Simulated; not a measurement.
LuZr7O16 (cell with a defect)

```
Lu Zr O
1.0
     4.25119    0.00000    5.21496
    -5.12821    5.21126    0.00738
    -5.12821   -5.21126    0.00738
Lu Zr O
1 7 16
Direct
  0.79214 0.01853 0.05406
  0.78890 0.51319 0.55457
  0.29013 0.55782 0.01409
  0.29060 0.05606 0.51457
  0.71061 0.94247 0.48186
  0.70730 0.44478 0.98548
  0.20946 0.48562 0.44416
  0.20919 0.98466 0.94153
  0.84658 0.96983 0.79551
  0.83932 0.46524 0.30404
  0.34432 0.80344 0.47488
  0.33858 0.30335 0.97465
  0.02323 0.37356 0.10794
  0.01762 0.85559 0.59936
  0.47268 0.89126 0.13845
  0.48256 0.39650 0.63657
  0.51902 0.60442 0.36242
  0.50970 0.10985 0.85814
  0.98946 0.14209 0.40562
  0.97702 0.63793 0.89105
  0.65360 0.68795 0.03186
  0.66061 0.19570 0.53238
  0.15664 0.52924 0.69618
  0.17074 0.03090 0.20062
```

Spin-polarised.

Level of theory: DFT PBEsol, scalar-relativistic, plane waves, PAW.

Question: What will maps of the valence pseudo-density and electron localisation function show?

Answer: Zr–O (2.07 Å): the density is about 0.73 e/Å³ at the midpoint; the ELF peaks at about 0.85 in the valence shell of O, 0.6 Å from its nucleus, and drops to about 0.20 between the two atoms: no localised pair shows between them.

Question: Does the calculation give a band gap?

Answer: It has no gap at the Fermi level in this calculation.

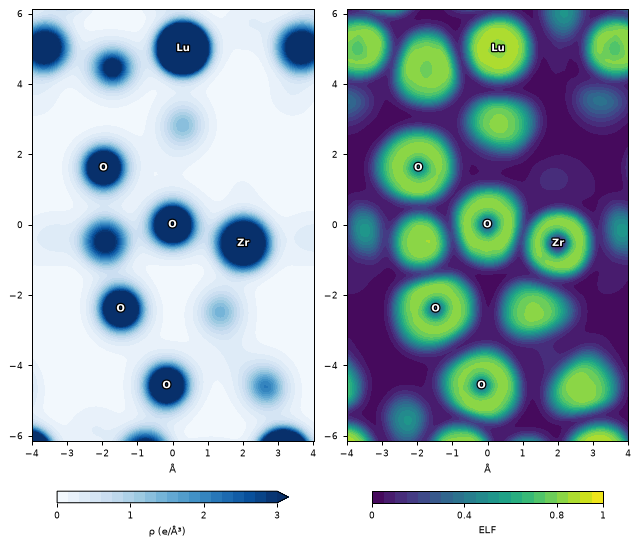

Computed valence pseudo-density and electron localisation function on the (101) plane of the calculation cell, in this order. Atoms just off the plane (Zr, 0.4 Å away and O, 0.4 Å away) can leave unmarked features too.

The density is the valence pseudo-density of a PAW calculation; it isn't the true density close to the nuclei.

Cost: the PBEsol relaxation behind this (24 atoms in its input) needed 48 s of wall time on 8 threads of Intel Xeon Platinum 8581C (Emerald Rapids), with a peak memory of 1.7 GiB. Command: `dft run input.yaml --threads 8 --pin off --max-ram 16384MiB --backend cpu --events-out ev --progress --plain --runs-dir out`. The host was shared with other jobs. The program was a development build.
